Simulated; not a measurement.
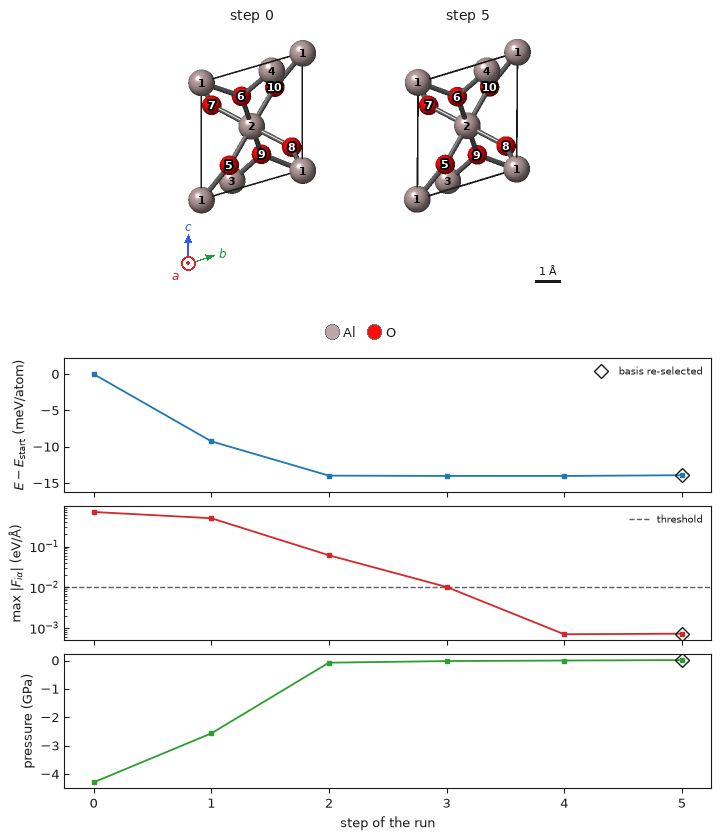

First and last geometry of a relaxation of a crystal of Al$_{2}$O$_{3}$ (set up in P1), with the history of the run. A ball-and-stick model of the cell of the calculation, reduced to other axes, seen along the a axis. Lengths and directions refer to the drawn axes.

Case: all atoms moved at random, sigma 0.02 Å for each component, cell strained at random, sigma 0.01; relaxed back.

Method: DFT r2SCAN, scalar-relativistic, plane waves, PAW.

Input
```yaml
crystal:
  lattice:
    - [2.3804976964, 1.3579202094, 4.4929191259]
    - [-2.3985843057, 1.3645728264, 4.5005734348]
    - [-0.0032819693, -2.8626883942, 4.5402368017]
  atoms:
    - { symbol: Al, position: [0.0002220514, -0.0039703594, -0.0031159034] }
    - { symbol: Al, position: [0.4973803628, 0.4986269945, 0.5012203086] }
    - { symbol: Al, position: [0.6998914471, 0.6890109913, 0.694825108] }
    - { symbol: Al, position: [0.3051350628, 0.3129114653, 0.3031003533] }
    - { symbol: O, position: [0.3879535689, 0.1105649514, 0.721799815] }
    - { symbol: O, position: [0.895473918, 0.2812032564, 0.602398198] }
    - { symbol: O, position: [0.2795712027, 0.6005345672, 0.8961032155] }
    - { symbol: O, position: [0.7200349651, 0.3947039612, 0.1060114846] }
    - { symbol: O, position: [0.1048269601, 0.7253736273, 0.4044982136] }
    - { symbol: O, position: [0.6095104611, 0.8910405447, 0.2731592069] }
basis:
  ecutwfc: 500
kpoints:
  mp_grid: { grid: [6, 6, 6] }
hamiltonian:
  xc: r2scan
scf:
  occupations: { method: gaussian, width: 0.05 }
output:
  forces: true
  stress: true
  eigenvalues: true
relax:
  adjacent_minimum: "off"
  f_tol: 0.01
  max_steps: 80
  cell: { stress_tol: 0.1 }
```

Command:
```bash
dft run input.yaml --threads 2 --pin off --max-ram 5120MiB --backend cpu --events-out ev --progress --plain --runs-dir out
```

Q: What do the curves and the structures tell?

A: It converged. The atom that moves furthest relative to the cell is O9 (0.053 Å roughly along [1 2 −2]). By element the largest moves are O 0.053 Å, Al 0.032 Å. The drawn cell changes as follows: a 4.779 → 4.802 Å (+0.5 %), b 4.847 → 4.802 Å (−0.9 %), c 5.263 → 5.259 Å (−0.1 %), α 64.0° → 62.8°, β 63.2° → 62.8°, γ 60.6° → 60.0°; the volume changes by −2.0 %. Among the contacts that change: Al1–O9 1.991 → 1.912 Å, Al3–O10 2.081 → 2.004 Å, Al2–O8 1.967 → 1.919 Å, Al2–O7 1.965 → 1.919 Å. Bond angles that change, for instance: Al1–O9–Al4 86.5° → 91.0°, O6–Al1–O9 176.6° → 180.0°, O8–Al1–O9 91.7° → 95.0°. The space group (tolerance 0.01 Å) goes from P1 (No. 1) to R-3 (No. 148). Over 4 accepted moves (5 points after the start) the energy falls by 13.9 meV per atom. Largest force component: 0.7 eV/Å at the start, 0.00072 eV/Å at the end. Pressure: −4.29 GPa at the start and 0.01 GPa at the end. The SCF was repeated once at an unchanged geometry on a basis and grid sized afresh for the cell, which shifted the energy by 0.1 meV per atom at most. Cost: 4.2 min on 2 threads of Intel(R) Xeon(R) Platinum 8259CL CPU @ 2.50GHz (Skylake/Cascade Lake), with other jobs on the host, peak memory 0.85 GiB.

```csv
step,"E − E(0), meV/atom","largest force component, eV/Å","pressure, GPa","volume, Å³/atom",note
0,0.00,0.7039,-4.29,9.106,
1,-9.24,0.4949,-2.57,9.030,
2,-13.96,0.0610,-0.08,8.925,
3,-14.01,0.0102,-0.02,8.922,
4,-14.01,0.0007,0.00,8.922,
5,-13.91,0.0007,0.01,8.922,"same geometry, new basis"
```
